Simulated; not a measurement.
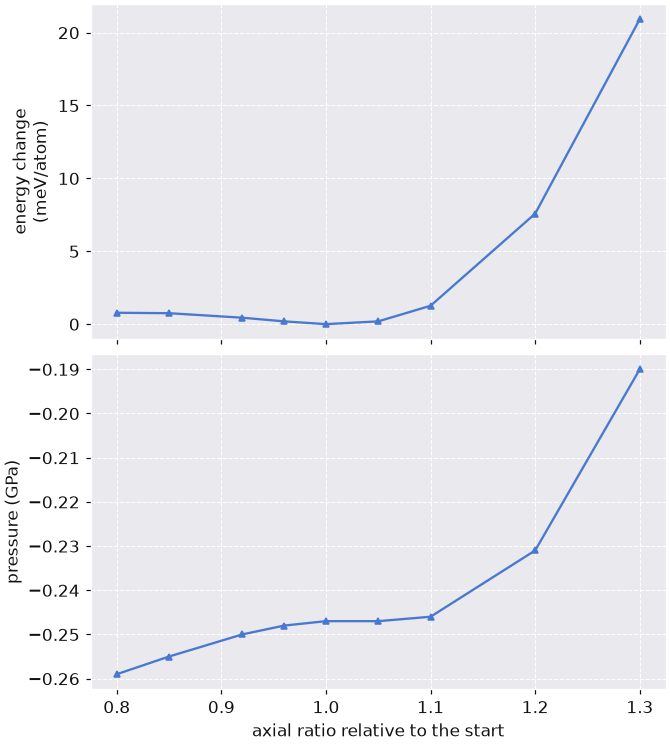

Figure. Energy change and pressure against relative axial ratio for Na, space group I4/mmm (No. 139).

The energy change is 0.78 meV/atom at relative axial ratio 0.80 and 20.92 meV/atom at 1.30; the lowest computed point is at relative axial ratio 1.00 (0.00 meV/atom), and no other minimum shows. The pressure rises from −0.259 GPa at relative axial ratio 0.80 to −0.190 GPa at 1.30.

Method: deformation of a crystal at fixed volume, lengths along the axis scaled against those across it, fractional coordinates fixed, by plane-wave density functional theory with PAW datasets, free energies less that of the undisturbed cell, pressure positive in compression; scalar-relativistic. Level: PBEsol, no spin polarisation.

| setting | value |
| --- | --- |
| wave cutoff | 420 eV |
| k mesh | 20×20×20 |
| occupations | Gaussian |
| smearing width | 0.15 eV |
| k shift | (0, 0, 0) (mesh steps) |
| start | as given |
| path | tetragonal |
| axis direction | (0, 0, 1) (Cartesian unit vector) |

Structure:
```yaml
crystal:
  lattice:
    - [-1.88829, 1.88829, 2.63728]
    - [1.88829, -1.88829, 2.63728]
    - [1.88829, 1.88829, -2.63728]
  atoms:
    - { symbol: Na, position: [0.00000, 0.00000, 0.00000] }
```

Note: reference crystal is not relaxed; the atomic fractions, and in a volume scan the shape, are frozen while scaling, which makes layered, chain and framework solids too stiff.

Timing: 9 of the runs behind this (PBEsol single point) took 15 to 17 s of wall time each (median 15 s), on one thread (processor not recorded). The program was a development build.
